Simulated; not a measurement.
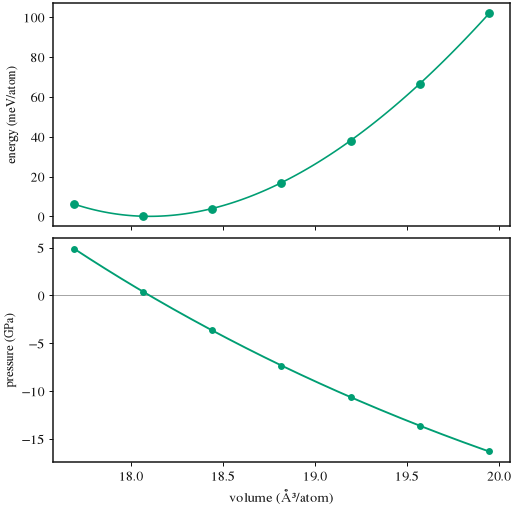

The figure shows the energy and pressure against volume for Ta, space group P6_3/mmc (No. 194).

Cell as given: a = 2.900 Å, b = 2.900 Å, c = 5.166 Å, α = 90.00°, β = 90.00°, γ = 120.00°; 2 atoms.

Method: plane-wave DFT, no spin polarisation; energies at scaled volumes of the given cell, shape and fractions fixed, counted from the fit's minimum, third-order Birch-Murnaghan fit. Level: PBEsol.

| setting | value |
| --- | --- |
| k mesh | 11×11×5 |
| occupations | Fermi–Dirac |
| smearing width | 0.05 eV |
| potentials | built-in PAW |
| wave cutoff | 420 eV |
| density cutoff | 1680 eV |

What equilibrium volume and bulk modulus follow from the curve?

A third-order Birch–Murnaghan fit gives V0 = 18.10 Å³/atom, B0 = 204 GPa and B′ = 4.0.

Read off the course of the pressure.

It falls from 4.91 GPa at volume 17.69 Å³/atom to −16.32 GPa at 19.95 Å³/atom, and changes sign near 18.10 Å³/atom.

Caveats: the atomic fractions, and in a volume scan the shape, are frozen while scaling, which makes layered, chain and framework solids too stiff.

The computed values:

| volume (Å³/atom) | energy (meV/atom) | pressure (GPa) |
| --- | --- | --- |
| 17.69 | 6 | 4.91 |
| 18.07 | 0 | 0.40 |
| 18.44 | 4 | −3.66 |
| 18.82 | 17 | −7.33 |
| 19.19 | 38 | −10.64 |
| 19.57 | 67 | −13.63 |
| 19.95 | 102 | −16.32 |

Timing: a run of the PBEsol equation of state behind this (2 atoms in its input) took 10 s of wall time on one thread of Intel Xeon at 2.3 GHz. The host was shared, and the program was a development build.
